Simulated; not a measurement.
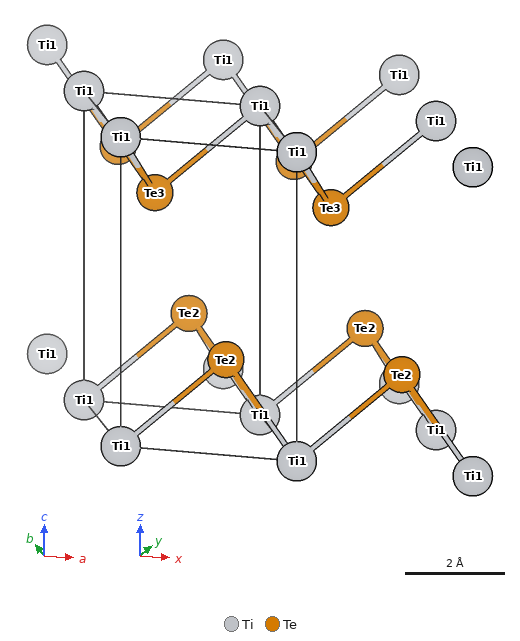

Energy scan for solid TiTe$_{2}$ (P-3m1), in which the cell is strained equally along x and y and separately along z, with the atoms kept at their fractional coordinates. x, y and z are the Cartesian axes of the input. The picture shows the reference cell. The picture is a ball-and-stick view of the cell of the calculation, repeated 2 × 2 × 1 with one cell outlined, seen slightly off an axis.

The calculation used an electronic-structure code, DFT PBE, scalar-relativistic, plane waves, PAW. Set-up: plane-wave cutoff 420 eV; k-point mesh 12 × 12 × 8; occupations gaussian; smearing width 0.15 eV; no spin polarisation. Energies (free energies at the smearing named) are counted from the cell as listed in its source, which wasn't relaxed.

The input:
```yaml
crystal:
  lattice:
    - [3.7770008876, 0.0, 0.0]
    - [-1.8885004438, 3.2709787188, 0.0]
    - [0.0, 0.0, 6.498]
  atoms:
    - { symbol: Ti, position: [0.0, 0.0, 0.0] }
    - { symbol: Te, position: [0.6666666667, 0.3333333333, 0.2628] }
    - { symbol: Te, position: [0.3333333333, 0.6666666667, 0.7372] }
basis:
  ecutwfc: 420
kpoints:
  mp_grid: { grid: [12, 12, 8] }
hamiltonian:
  xc: pbe
scf:
  occupations: { method: gaussian, width: 0.15 }
output:
  forces: true
  stress: true
  eigenvalues: true
  write_density: true
  write_potential: true
  elf: true
  volumetric_format: npy
```

Run as
```bash
dft run input.yaml --threads 1 --pin off --max-ram 2560MiB --backend cpu --events-out ev --progress --plain --runs-dir out
```

What energies does the calculation give on a grid with rows −0.050, −0.025, 0.000, 0.025, 0.050 and columns −0.050, −0.025, 0.000, 0.025, 0.050 (strain along x and y; strain along z)?

Answer. Rows: strain along x and y; columns: strain along z; values in meV/atom.

```csv
,−0.050,−0.025,0.000,0.025,0.050
−0.050,166.0,112.6,74.4,49.6,36.3
−0.025,82.5,44.5,20.1,8.1,6.9
0.000,36.6,12.2,0.0,−1.2,7.6
0.025,22.5,9.8,8.3,16.5,33.7
0.050,35.5,32.7,40.2,56.6,81.0
```

In pairs of (strain along x and y; strain along z): the lowest computed point lies at (0.000, 0.025) (−1.2 meV/atom), the highest at (−0.050, −0.050) (166.0 meV/atom). The valley is tilted: raising the in-plane strain is made harder by raising the strain along z. Over the ranges scanned the energy rises more along the first axis, the in-plane strain. The pressure runs from −6.1 GPa at (0.050, 0.050) to 14.7 GPa at (−0.050, −0.050).

As a map, interpolated between the computed points (dots):

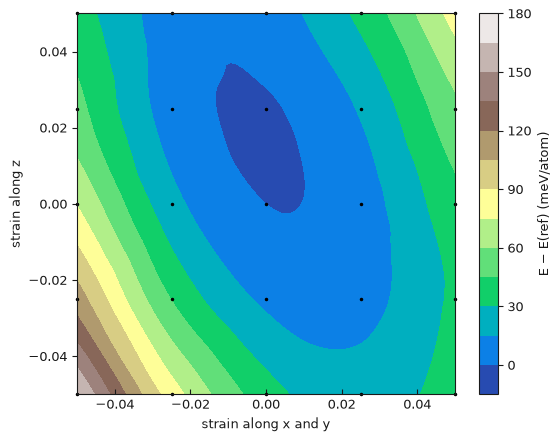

Limits of the set-up: without a dispersion correction the spacing of layers or molecules that only dispersion holds together is unreliable.

Cost: 25 of the runs behind this (PBE single point; inputs of 3 atoms) took 11 to 20 s of wall time each (median 12 s), on one thread of Arm Neoverse V2. The hosts were shared, and the program was a development build.
